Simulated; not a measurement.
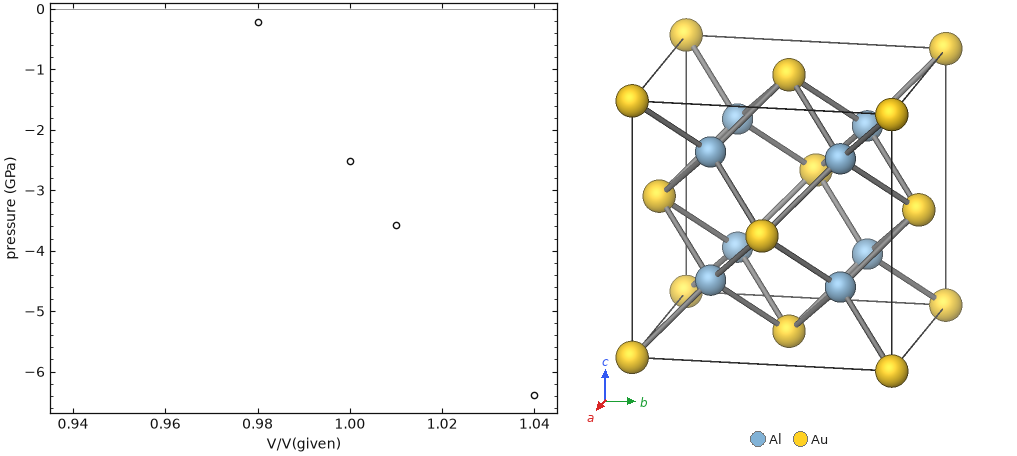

Plotted: pressure against V/V(given) for Al₂Au, space group Fm-3m (No. 225). The conventional cell is drawn beside the plot.

Cell as given: a = 4.243 Å, b = 4.243 Å, c = 4.243 Å, α = 60.00°, β = 60.00°, γ = 60.00°; 3 atoms.

Method: periodic Kohn-Sham DFT of a crystal at fixed atoms, scaled to the stated factor times the given cell; pressure positive in compression. Level: LDA, no spin-orbit coupling.

- method: all-electron PAW
- relativity: scalar
- k mesh: 11×11×11
- occupations: Fermi–Dirac
- smearing width: 0.05 eV
- nucleus: Gaussian

V(given) is 18.00 Å³/atom.

The point at V/V(given) 0.94 is left out of the plot. What does the calculation give there?

```csv
V/V(given),pressure (GPa)
0.94,5.3
```

Note: no spin-orbit coupling on heavy atoms.

Cost: 5 timed runs behind this (inputs of 3 atoms) took 12 to 21 s of wall time each (median 13 s), on one thread of Arm Neoverse V2. The hosts were shared, so the times are rough. The program was a development build.
